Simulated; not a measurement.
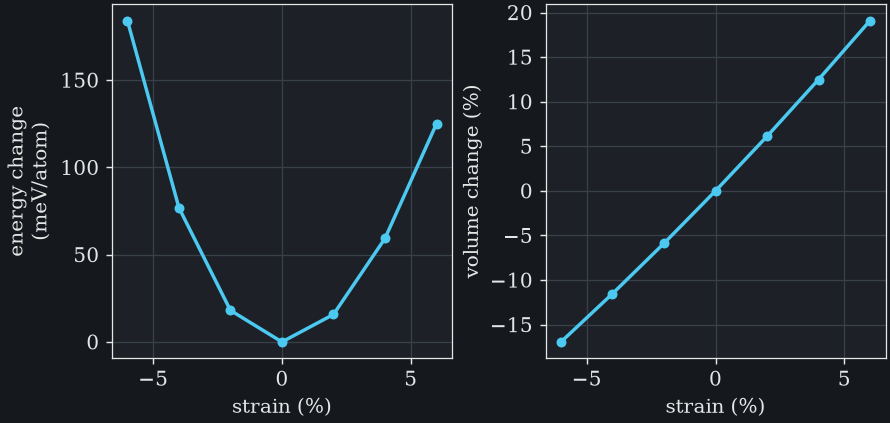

Figure. Energy change and volume change against strain for ScAl₃, space group Pm-3m (No. 221).

The energy rises on both sides of the starting structure, which is therefore the lowest of these points. The energy change is 184 meV/atom at strain −6 % and 125 meV/atom at 6 %; the lowest computed point is at strain 0 % (0 meV/atom), in a single well. The volume change rises from −16.94 % at strain −6 % to 19.10 % at 6 %. The solid is metallic at every point.

How it was computed, with an electronic-structure code: energy, stress and cell of a relaxed crystal along a series of strains, atoms and what the cell freedom names relaxed within the symmetry; plane waves with PAW datasets, Γ-centred k mesh; energies extrapolated to zero smearing. Level: PBE, no spin polarisation.

- wave cutoff: 420 eV
- k mesh: 12×12×12
- occupations: Gaussian
- smearing width: 0.1 eV
- strain kind: isotropic
- cell freedom: cell held, all vectors scaled

Cell as given: a = 4.105 Å, b = 4.105 Å, c = 4.105 Å, α = 90.00°, β = 90.00°, γ = 90.00°; 4 atoms.

One of the inputs:
```
crystal:
  lattice:
    - [4.1053305955, 0.0, 0.0]
    - [0.0, 4.1053305955, 0.0]
    - [0.0, 0.0, 4.1053305955]
  atoms:
    - { symbol: Sc, position: [0.0, 0.0, 0.0] }
    - { symbol: Al, position: [0.5, 0.0, 0.5] }
    - { symbol: Al, position: [0.0, 0.5, 0.5] }
    - { symbol: Al, position: [0.5, 0.5, 0.0] }
basis:
  ecutwfc: 420
kpoints:
  mp_grid: { grid: [12, 12, 12] }
hamiltonian:
  xc: pbe
scf:
  occupations: { method: gaussian, width: 0.1 }
output:
  forces: true
  stress: true
  eigenvalues: true
```

Run as:
```bash
dft run input.yaml --threads 1 --pin off --max-ram 2560MiB --backend cpu --events-out ev --progress --plain --runs-dir out
```

Time and hardware: 7 timed runs behind this (PBE single point; inputs of 4 atoms) needed 4.2 to 6.4 s of wall time each (median 4.6 s), on one thread of Intel Xeon Platinum 8259CL (Skylake/Cascade Lake). The hosts were shared, so the times are rough. The program was a development build.
